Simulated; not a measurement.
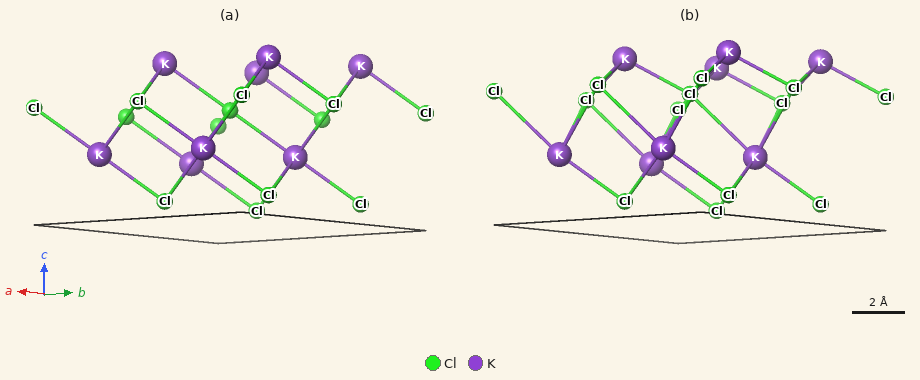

The structure of a slab of composition KCl (cut from the Fm-3m phase) before (left) and after (right) a constrained relaxation, at one scale.

The picture is a ball-and-stick view of the cell of the calculation, outlined in the plane, without the vacuum (origin shifted), seen from a free direction.

Case: clean slab, lower planes held. The slab is the (1 1 1) face of KCl. 8 atoms are held fixed.

Theory: DFT PBE+D3(BJ), scalar-relativistic, plane waves, PAW. Set-up: plane-wave cutoff 420 eV; k-point mesh 2 × 2 × 1; occupations gaussian; smearing width 0.05 eV; no spin polarisation; dipole correction; atoms relaxed in a fixed cell; force threshold 0.03 eV/Å; at most 70 steps.

Q: What changed between the two?

A: The largest moves, 0.65 Å, are those of Cl atoms. By element the largest moves are Cl 0.65 Å, K 0.19 Å. The cell doesn't change. Near-neighbour distances that change, for instance: Cl–K 3.132 → 3.545 Å, Cl–K 3.132 → 2.890 Å. Among the angles between lasting bonds that change: K–Cl–K 180.0° → 163.9°, Cl–K–Cl 90.0° → 77.3°, K–Cl–K 90.0° → 77.3°. After 4 geometry steps the energy has fallen by 1.024 eV per cell of the calculation. The largest force component left free by the constraints goes from 0.99 to 0.0058 eV/Å. Cost: 18 s on 4 threads of Intel(R) Xeon(R) Platinum 8488C (Sapphire Rapids), on a shared host, peak memory 1.7 GiB.
